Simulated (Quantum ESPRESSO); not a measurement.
System: C (space group P6_3/mmc).

How it was computed, with Quantum ESPRESSO 7.5: plane-wave DFT, no spin polarisation; energies at scaled volumes of the given cell, shape and fractions fixed, counted from the fit's minimum, third-order Birch-Murnaghan fit. All runs: no spin polarisation.

| setting | value |
| --- | --- |
| k mesh | 12×12×7 |
| occupations | Fermi–Dirac |
| smearing width | 0.05 eV |
| wave cutoff | 1116 eV |
| density cutoff | 4463 eV |

Settings that differ: PBEsol: potentials PseudoDojo-0.4.1-SR-PBEsol-standard; LDA: potentials PseudoDojo-0.4.1-SR-LDA-standard.

Describe the result: the energy against volume, with one curve for each functional. The cases: PBEsol; LDA.

The fitted equilibrium volumes, smallest first, are LDA 5.553, PBEsol 5.651 Å³/atom. The fitted bulk moduli, smallest first, are PBEsol 449.8, LDA 465.7 GPa.

PBEsol:
```csv
volume (Å³/atom),energy (meV/atom)
5.3318,27.63
5.4452,11.10
5.5587,2.15
5.6721,0.11
5.7856,4.36
5.8990,14.33
6.0124,29.51
```

LDA:
```csv
volume (Å³/atom),energy (meV/atom)
5.3318,13.67
5.4452,3.15
5.5587,0.01
5.6721,3.58
5.7856,13.26
5.8990,28.48
6.0124,48.75
```

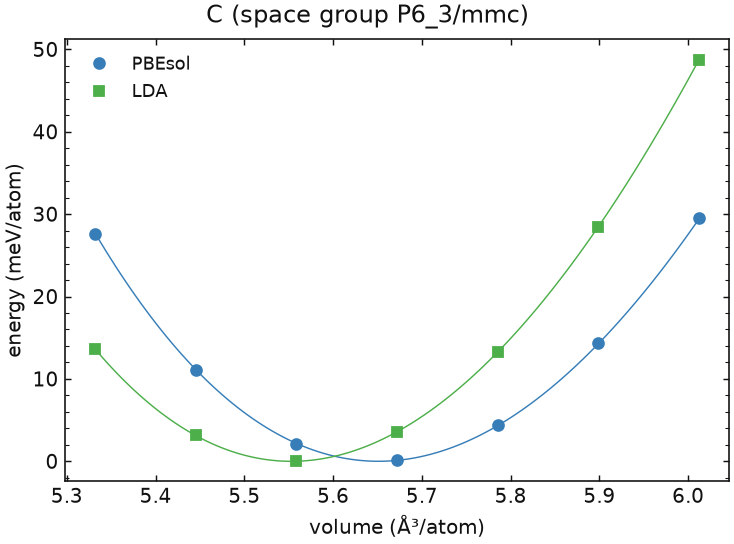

Limits of the calculation: the atomic fractions, and in a volume scan the shape, are frozen while scaling, which makes layered, chain and framework solids too stiff.

Wall time of the runs with 4 atoms in the input: PBEsol single point (7 runs), 23 to 27 s each; LDA single point (7 runs), 26 to 27 s each; PBEsol equation of state, 2.9 min; LDA equation of state, 3 min. They ran on one thread of Arm Neoverse V1. Launch command: `OMP_NUM_THREADS=1 pw.x -in pw.in > pw.out`. Each time covers all that its run computed. The hosts were shared with other jobs, which can slow a run.
